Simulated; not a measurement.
## TaN: single-point calculation (part 2 of 2)

Continued. System: TaN (slab, 24 atoms in the cell). Method: DFT PBE+D3(BJ), scalar-relativistic, plane waves, PAW, no spin polarisation; cutoff 420 eV, 3×3×1 k-mesh, Gaussian smearing of 0.1 eV. The structure derives from an entry of the Crystallography Open Database. It belongs to a series of runs on one base structure; here: the slab at its places in the relaxed adsorbed structure.

Geometry of the input (Å; fractional positions):
```
5.7616  0.0000  0.0000
0.0000  5.8570  0.0000
0.0000  0.0000  23.9177
N  0.0000  0.7500  0.3345
N  0.0000  0.2500  0.3345
N  0.5000  0.7500  0.3345
N  0.5000  0.2500  0.3345
Ta 0.2500  0.0000  0.3698
Ta 0.2500  0.5000  0.3698
Ta 0.7500  0.0000  0.3698
Ta 0.7500  0.5000  0.3698
N  0.0000  0.5000  0.4405
N  0.0000  0.0000  0.4405
N  0.5000  0.5000  0.4405
N  0.5000  0.0000  0.4405
Ta 0.2514  0.7500  0.4771
Ta 0.2485  0.2500  0.4771
Ta 0.7485  0.7500  0.4771
Ta 0.7514  0.2500  0.4771
N  -0.0001  0.2500  0.5478
N  -0.0001  0.7501  0.5476
N  0.5000  0.2500  0.5476
N  0.5000  0.7500  0.5477
Ta 0.2499  0.5000  0.5836
Ta 0.2500  0.0000  0.5836
Ta 0.7499  0.5000  0.5836
Ta 0.7499  0.0001  0.5836
```

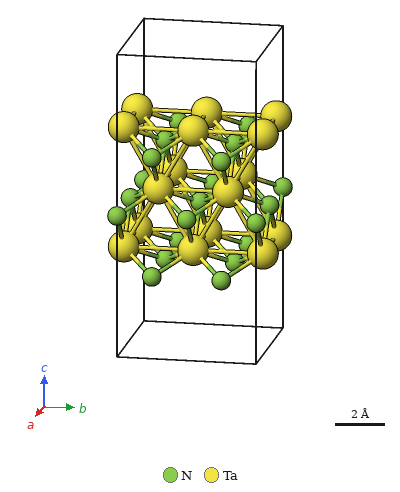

Figure 1. The structure as given in the input (ball-and-stick view of the cell of the calculation, with the vacuum cut short, seen slightly off an axis). An atom can appear more than once, as a periodic image.

What the program printed, continued:
```
SCF iter   1: F=—  HF=-123819.118615 eV  |F-HF|=—  |Δ(HF+E_count)|=         —  Δρ=1.38e-2  dr2=3.69e1  ethr=1.77e-3  p=-0.126 e·Å  D=-2.84e-2 V/Å  ΔV_dip=0.68 eV  dr2_dipole=1.38e1  V_vac-E_F(+/−)=5.67/4.99 eV  ⟨swp⟩=10.0  Hψ=3372  notcnv=0  defer=2
efield: sawtooth ramp at fractional position 0.9391 (placed from the atoms, in the widest stretch of the axis that holds none; the zero of the levels goes with the place), width 0.0400; the density the first Hamiltonian is built on has a dipole p = -0.126 e·Å; the dipole correction subtracts the counter field D = -2.84e-2 V/Å, which shifts the + side's vacuum level by +0.68 eV against the − side's; the planar-averaged density in the ramp window peaks in size at 1.1e-5 e/Å³
preconditioner: auto → LDOS  [insulator: Δε(μ)=0.175 eV  Ē_g=8.780 eV  σ=0.100 eV  W_gap=0.54  n_scr=128 (ndim 8)  ℏωp=14.3 eV  f_vac=0.601  D(μ)=10.54/eV (n_scr^D=50)  ε∞_Penn≈3.7  β→1.0]
SCF iter   2: F=—  HF=-123817.864652 eV  |F-HF|=—  |Δ(HF+E_count)|=    1.25e0  Δρ=1.10e-2  dr2=5.78e0  ethr=1.77e-3  p=0.043 e·Å  D=9.69e-3 V/Å  ΔV_dip=-0.23 eV  dr2_dipole=1.75e0  V_vac-E_F(+/−)=5.35/5.58 eV  ⟨swp⟩=3.4  Hψ=994  notcnv=0  defer=82
SCF iter   3: F=—  HF=-123817.618471 eV  |F-HF|=—  |Δ(HF+E_count)|=   2.46e-1  Δρ=7.76e-3  dr2=1.10e0  ethr=1.77e-3  p=0.182 e·Å  D=4.08e-2 V/Å  ΔV_dip=-0.98 eV  dr2_dipole=8.65e-2  V_vac-E_F(+/−)=5.39/6.37 eV  ⟨swp⟩=3.2  Hψ=1001  notcnv=0  defer=77
SCF iter   4: F=—  HF=-123817.488245 eV  |F-HF|=—  |Δ(HF+E_count)|=   1.30e-1  Δρ=2.50e-3  dr2=2.65e-1  ethr=5.09e-4  p=0.189 e·Å  D=4.25e-2 V/Å  ΔV_dip=-1.02 eV  dr2_dipole=9.06e-2  V_vac-E_F(+/−)=5.33/6.35 eV  ⟨swp⟩=3.0  Hψ=930  notcnv=0  defer=78
SCF iter   5: F=—  HF=-123817.477314 eV  |F-HF|=—  |Δ(HF+E_count)|=   1.09e-2  Δρ=7.86e-4  dr2=1.12e-2  ethr=1.23e-4  p=0.168 e·Å  D=3.77e-2 V/Å  ΔV_dip=-0.90 eV  dr2_dipole=2.29e-3  V_vac-E_F(+/−)=5.37/6.27 eV  ⟨swp⟩=2.0  Hψ=808  notcnv=0  defer=78
SCF iter   6: F=—  HF=-123817.478075 eV  |F-HF|=—  |Δ(HF+E_count)|=   7.61e-4  Δρ=4.62e-4  dr2=9.51e-3  ethr=5.21e-6  p=0.166 e·Å  D=3.72e-2 V/Å  ΔV_dip=-0.89 eV  dr2_dipole=2.78e-3  V_vac-E_F(+/−)=5.39/6.28 eV  ⟨swp⟩=2.2  Hψ=987  notcnv=0  defer=78
SCF iter   7: F=—  HF=-123817.478023 eV  |F-HF|=—  |Δ(HF+E_count)|=   5.23e-5  Δρ=2.24e-4  dr2=3.32e-4  ethr=4.40e-6  p=0.167 e·Å  D=3.74e-2 V/Å  ΔV_dip=-0.89 eV  dr2_dipole=2.06e-6  V_vac-E_F(+/−)=5.39/6.29 eV  ⟨swp⟩=2.0  Hψ=652  notcnv=0  defer=78
SCF iter   8: F=—  HF=-123817.478220 eV  |F-HF|=—  |Δ(HF+E_count)|=   1.97e-4  Δρ=1.23e-4  dr2=1.13e-4  ethr=1.54e-7  p=0.166 e·Å  D=3.72e-2 V/Å  ΔV_dip=-0.89 eV  dr2_dipole=1.98e-5  V_vac-E_F(+/−)=5.40/6.29 eV  ⟨swp⟩=2.8  Hψ=1143  notcnv=0  defer=78
SCF iter   9: F=—  HF=-123817.478287 eV  |F-HF|=—  |Δ(HF+E_count)|=   6.67e-5  Δρ=7.05e-5  dr2=7.50e-5  ethr=5.22e-8  p=0.165 e·Å  D=3.70e-2 V/Å  ΔV_dip=-0.89 eV  dr2_dipole=2.04e-5  V_vac-E_F(+/−)=5.40/6.29 eV  ⟨swp⟩=2.0  Hψ=914  notcnv=0  defer=78
SCF iter  10: F=—  HF=-123817.478373 eV  |F-HF|=—  |Δ(HF+E_count)|=   8.58e-5  Δρ=2.56e-5  dr2=3.96e-6  ethr=3.47e-8  p=0.165 e·Å  D=3.70e-2 V/Å  ΔV_dip=-0.88 eV  dr2_dipole=7.67e-7  V_vac-E_F(+/−)=5.40/6.29 eV  ⟨swp⟩=2.0  Hψ=654  notcnv=0  defer=78
SCF iter  11: F=—  HF=-123817.478379 eV  |F-HF|=—  |Δ(HF+E_count)|=   6.83e-6  Δρ=9.41e-6  dr2=4.06e-7  ethr=1.83e-9  p=0.165 e·Å  D=3.70e-2 V/Å  ΔV_dip=-0.88 eV  dr2_dipole=2.94e-9  V_vac-E_F(+/−)=5.40/6.29 eV  ⟨swp⟩=3.2  Hψ=1176  notcnv=0  defer=78
SCF iter  12: F=-123817.478381 eV  HF=-123817.478380 eV  |F-HF|=2.30e-7  |Δ(HF+E_count)|=   9.69e-7  Δρ=3.77e-6  dr2=8.13e-8  ethr=4.63e-11  p=0.165 e·Å  D=3.70e-2 V/Å  ΔV_dip=-0.88 eV  dr2_dipole=5.68e-11  V_vac-E_F(+/−)=5.40/6.29 eV  ⟨swp⟩=23.0  Hψ=4375  notcnv=0
SCF 1 converged in 12 iterations: F = -123817.478381 eV  dr2 = 8.13e-8
  greatest PAW one-centre occupation: 0.999 electrons in one spin orbital (limit 2), on the Ta atom at site 12 (counted from 0), in its partial waves of l = 0
SCF converged after 12 iterations
Free energy (F): -123817.478381 eV
Harris-Foulkes:  -123817.478380 eV  (|F-HF|=2.30e-7)
Internal energy: -123817.410105 eV  (E = F + TS)
E sigma→0 (E₀):  -123817.444243 eV
Entropy (-TS):   -0.068275 eV (-2.845 meV/atom)
Fermi energy:    2.462771 eV
Dipole field:    D = 0.036980 V/Å  (p = 0.164946 e·Å, saw-weighted, corrected)
Work function:   Φ+ = 5.4037 eV   Φ− = 6.2882 eV
Levels:          The Fermi level and band energies are counted from a zero that moves with the ramp; work functions are not
--- Per-component energies (eV) ---
  E_band       = -4331.400086
  E_kinetic    = 5944.402409
  E_local      = -242559.910193  (includes V_loc(G=0)·N_el)
  E_nonlocal   = 715.449980
  E_hartree    = 118257.321697
  E_xc         = -3339.461739
  E_vxc        = -3361.352370  (∫ρ·V_xc dr)
  E_paw        = -102283.981550  (= ΣΔE_a)
  E_vpaw       = -1583.163992  (= ΣTr[D̂ρ^β])
  E_aug_tail   = 0.002432  (compensation charges beyond the density's cutoff)
  E_efield     = 0.003050  (sawtooth field / dipole correction)
  E_vefield    = -1.483941  (∫n·V_field dr)
  E_ewald      = 99456.450458
  E_disp       = -7.686649  (pairwise vdW)
  E_smearing   = -0.068275  (= −TS)
  E_closure    = -0.000000  (closes the sum)
  Σ components = -123817.478381   (vs F -123817.478381, Δ=0.00e0)
--- Forces (eV/Å), atoms counted from 1 ---
  atom   1  N     -0.00001315     0.00002156     2.98913625
  atom   2  N      0.00001995     0.00003172     2.98233726
  atom   3  N     -0.00002409     0.00002050     2.98227843
  atom   4  N     -0.00005340    -0.00000656     2.98920387
  atom   5  Ta    -0.00016583     0.00001165    -3.33940812
  atom   6  Ta    -0.00021387     0.00004109    -3.33971777
  atom   7  Ta    -0.00005075     0.00011823    -3.33893893
  atom   8  Ta    -0.00001898     0.00000594    -3.33910002
  atom   9  N     -0.00143442     0.02594196     0.31817826
  atom  10  N     -0.00136317    -0.02496577     0.31827743
  atom  11  N     -0.00110300    -0.02542184     0.31798771
  atom  12  N     -0.00118268     0.02599758     0.31791053
  atom  13  Ta    -0.31005975     0.00154097    -0.00936763
  atom  14  Ta     0.30733353    -0.00086636    -0.00938156
  atom  15  Ta     0.31070881     0.00062781    -0.00921037
  atom  16  Ta    -0.30766775     0.00027888    -0.00998314
  atom  17  N      0.00006009    -0.00133109    -0.04315254
  atom  18  N      0.00077307    -0.00191143    -0.02691788
  atom  19  N     -0.00033940     0.00181766    -0.03045847
  atom  20  N     -0.00019780    -0.00033581    -0.04210237
  atom  21  Ta     0.00003675     0.00059318     0.08200058
  atom  22  Ta    -0.00163648    -0.00017471     0.08151068
  atom  23  Ta     0.00378509     0.00043062     0.07984002
  atom  24  Ta     0.00280696    -0.00246561     0.07930793
  max |Σ_I F_I| component: 2.30e-4 eV/Å
--- Band table (eV; the first three rows and the last of 5) ---
  k-point 0: bands = ["-65.9907", "-65.9497", "-65.9424", "-65.9028", "-65.6870", "-65.6438", "-65.6370", "-65.6081", "-65.5952", "-65.5743", "-65.5602", "-65.5274", "-33.0495", "-33.0440", "-32.8910", "-32.8878", "-32.8313", "-32.8073", "-32.7519", "-32.7054", "-32.6492", "-32.6064", "-32.5479", "-32.4641", "-32.4369", "-32.4262", "-32.3755", "-32.3216", "-32.3120", "-32.2798", "-32.2790", "-32.2011", "-32.1918", "-32.1881", "-32.1223", "-32.1193", "-32.0895", "-32.0108", "-32.0077", "-31.9689", "-31.9471", "-31.9203", "-31.8966", "-31.8583", "-31.7181", "-31.6758", "-31.6530", "-31.5921", "-14.5964", "-13.5140", "-13.2064", "-13.0315", "-12.9599", "-12.8740", "-12.6362", "-12.5591", "-11.6304", "-10.8282", "-10.3002", "-10.2388", "-6.0814", "-5.3386", "-5.1480", "-4.9859", "-4.9546", "-4.5375", "-4.3706", "-4.3092", "-4.0739", "-3.7677", "-3.3790", "-3.1617", "-3.0157", "-2.6473", "-2.6176", "-2.5740", "-2.5728", "-2.2540", "-2.1226", "-1.8877", "-1.7723", "-1.6787", "-1.6760", "-1.5321", "-1.2425", "-1.0393", "-0.9639", "-0.9132", "-0.9007", "-0.7695", "-0.5981", "-0.3334", "-0.2681", "-0.2100", "0.0023", "0.5061", "0.7529", "1.1782", "1.3365", "1.3481", "1.4511", "1.5516", "1.6081", "1.6379", "1.7477", "1.8121", "2.4098", "2.5335", "2.7280", "3.3569", "3.5714", "3.9593", "3.9855", "4.0640", "4.3198", "4.8190", "4.9974", "5.1552", "5.4797", "5.7151", "5.7188", "5.7485", "5.8593", "5.9139", "6.1634", "6.1794", "6.1802", "6.2524", "6.3212", "6.3694", "6.3700", "6.3715"]
  k-point 1: bands = ["-65.9805", "-65.9600", "-65.9325", "-65.9127", "-65.6763", "-65.6547", "-65.6266", "-65.6057", "-65.5996", "-65.5827", "-65.5520", "-65.5356", "-33.0062", "-32.9279", "-32.8856", "-32.8001", "-32.7378", "-32.7371", "-32.7115", "-32.6607", "-32.5683", "-32.5215", "-32.5204", "-32.4913", "-32.4754", "-32.4648", "-32.4296", "-32.3713", "-32.3697", "-32.3118", "-32.2895", "-32.1895", "-32.1816", "-32.1733", "-32.1422", "-32.1041", "-32.0837", "-32.0341", "-32.0322", "-32.0065", "-31.9510", "-31.9386", "-31.9313", "-31.9148", "-31.8396", "-31.7432", "-31.7019", "-31.6694", "-14.2423", "-13.4618", "-13.2565", "-13.1371", "-13.0495", "-12.7882", "-12.7870", "-12.6309", "-11.3067", "-10.6651", "-10.6467", "-10.3695", "-5.5880", "-4.8320", "-4.8188", "-4.8085", "-4.7664", "-4.7387", "-4.6015", "-4.2534", "-4.2479", "-3.6268", "-3.5997", "-3.1366", "-2.8507", "-2.7871", "-2.7519", "-2.5066", "-2.4187", "-2.1909", "-1.9976", "-1.9536", "-1.7974", "-1.7792", "-1.6982", "-1.6558", "-1.4701", "-1.3412", "-1.0432", "-0.7367", "-0.6661", "-0.5346", "-0.4069", "-0.2028", "-0.1848", "0.1941", "0.5831", "0.7638", "0.9166", "0.9852", "1.0464", "1.0947", "1.2776", "1.4123", "1.7475", "1.8382", "1.9496", "1.9568", "2.1622", "2.1779", "2.5002", "3.1418", "3.2218", "3.3574", "3.7588", "4.2527", "4.2591", "4.6875", "4.7577", "4.9090", "4.9167", "4.9415", "5.2089", "5.2234", "5.4949", "5.6058", "5.7077", "5.8872", "5.8914", "5.9509", "6.0093", "6.1676", "6.3725", "6.4123"]
  k-point 2: bands = ["-65.9787", "-65.9545", "-65.9380", "-65.9146", "-65.6746", "-65.6497", "-65.6316", "-65.6073", "-65.5961", "-65.5722", "-65.5626", "-65.5392", "-33.0104", "-32.9315", "-32.8453", "-32.7686", "-32.7177", "-32.7089", "-32.6851", "-32.6433", "-32.6265", "-32.5132", "-32.4291", "-32.4260", "-32.3933", "-32.3576", "-32.3545", "-32.3506", "-32.3395", "-32.3189", "-32.3036", "-32.2580", "-32.2487", "-32.2140", "-32.1939", "-32.1637", "-32.1144", "-32.1086", "-32.0905", "-32.0360", "-31.9899", "-31.9430", "-31.9346", "-31.9251", "-31.8807", "-31.8576", "-31.6551", "-31.6132", "-14.1553", "-13.3077", "-13.2774", "-13.1117", "-12.9875", "-12.9354", "-12.7819", "-12.6609", "-11.3374", "-10.6748", "-10.6705", "-10.4090", "-5.1635", "-5.0633", "-4.9196", "-4.9161", "-4.8910", "-4.8306", "-4.6369", "-3.8002", "-3.5390", "-3.4268", "-3.4084", "-3.2027", "-3.1722", "-2.7682", "-2.7327", "-2.6596", "-2.5469", "-2.4464", "-2.3541", "-2.2860", "-2.1711", "-1.7038", "-1.5396", "-1.5005", "-1.4611", "-1.3889", "-1.2832", "-1.1547", "-1.0704", "-0.9273", "-0.2538", "0.0074", "0.3088", "0.6033", "0.6995", "0.7128", "0.8102", "0.9367", "1.2315", "1.3214", "1.3534", "1.7860", "1.7946", "1.9357", "1.9936", "2.0034", "2.1693", "2.4712", "2.7326", "3.1173", "3.3530", "3.4202", "3.4544", "3.5939", "4.2847", "4.4132", "4.6207", "4.9203", "5.1946", "5.3018", "5.4110", "5.4750", "5.5665", "5.5922", "5.7101", "5.8651", "6.0186", "6.1516", "6.1999", "6.2159", "6.2721", "6.4322"]
  k-point 4: bands = ["-65.9685", "-65.9482", "-65.9446", "-65.9246", "-65.6640", "-65.6431", "-65.6385", "-65.6180", "-65.5877", "-65.5709", "-65.5639", "-65.5474", "-32.8499", "-32.8118", "-32.7826", "-32.7335", "-32.6781", "-32.6273", "-32.6046", "-32.5982", "-32.5653", "-32.5325", "-32.4622", "-32.4500", "-32.4139", "-32.4010", "-32.3970", "-32.3826", "-32.3457", "-32.3406", "-32.3253", "-32.2753", "-32.2606", "-32.2013", "-32.1727", "-32.1640", "-32.1289", "-32.1105", "-32.0796", "-32.0310", "-32.0114", "-32.0073", "-31.9624", "-31.9569", "-31.9165", "-31.8768", "-31.8146", "-31.7673", "-13.8826", "-13.3146", "-13.2176", "-13.1434", "-13.1141", "-12.8799", "-12.8026", "-12.7862", "-11.0979", "-10.6449", "-10.6422", "-10.6352", "-4.8208", "-4.6683", "-4.5228", "-4.5034", "-4.4831", "-4.4733", "-4.3943", "-3.9758", "-3.7214", "-3.3087", "-3.2785", "-3.1697", "-3.0750", "-2.9321", "-2.8322", "-2.8133", "-2.7266", "-2.7001", "-2.3439", "-2.2792", "-2.2459", "-2.2140", "-2.0413", "-1.8577", "-1.4418", "-1.4390", "-1.0849", "-1.0826", "-0.6340", "-0.6282", "-0.5115", "-0.1500", "-0.0753", "0.5513", "0.7359", "0.7457", "0.9453", "1.0353", "1.0631", "1.1547", "1.2424", "1.3838", "1.5313", "1.8624", "1.9755", "2.0157", "2.1776", "2.2587", "2.5231", "2.5256", "2.6276", "3.2829", "4.0787", "4.2975", "4.5229", "4.7105", "4.7849", "4.7907", "4.9886", "5.1382", "5.3269", "5.4271", "5.5650", "5.6344", "5.8415", "5.8975", "5.8978", "5.9715", "6.0903", "6.2724", "6.2872", "6.3527"]
```

Results in brief:

```tsv
quantity	value
outcome	converged
electrons treated	216
free energy	−123817.4784 eV
work function, top face	5.40 eV
work function, bottom face	6.29 eV
Fermi energy	2.463 eV
gap on the k-point mesh	none (metallic)
work function (upper face)	5.40 eV
largest force (length of the vector)	3.340 eV/Å
hardware	4 threads of Intel Xeon (Sapphire Rapids), 192 GiB of memory available, shared host
wall time	20 s (CPU time 70 s)
peak memory	2 GiB
```

Notes:

Spin–orbit coupling is left out, which matters for Ta.
